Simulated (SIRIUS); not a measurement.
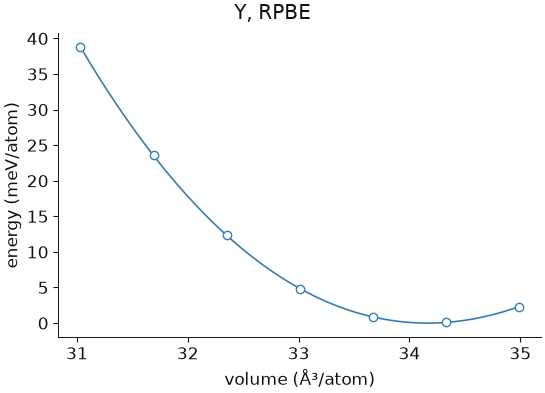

The picture above shows the energy against volume for Y, space group P6_3/mmc (No. 194).

Cell as given: a = 3.647 Å, b = 3.647 Å, c = 5.731 Å, α = 90.00°, β = 90.00°, γ = 120.00°; 2 atoms.

How it was computed, with SIRIUS 7.12.0: all-electron LAPW DFT, no spin polarisation; energies at scaled volumes of the given cell, shape and fractions fixed, counted from the fit's minimum, third-order Birch-Murnaghan fit. Level: RPBE.

| setting | value |
| --- | --- |
| k mesh | 8×8×5 |
| occupations | Fermi–Dirac |
| smearing width | 0.05 eV |
| potentials | all electron FP LAPW |
| program settings | basis apw+lo standard, gk cutoff 3.46 1/bohr, pw cutoff 20 1/bohr |

Give the fitted equation-of-state parameters.

A third-order Birch–Murnaghan fit gives V0 = 34.16 Å³/atom, B0 = 38.3 GPa.

Caveats: the atomic fractions, and in a volume scan the shape, are frozen while scaling, which makes layered, chain and framework solids too stiff.

Run time: the RPBE equation of state behind this (2 atoms in its input) took 6.1 min of wall time on one thread of Arm Neoverse V1. The host was shared with other jobs, which can slow a run.
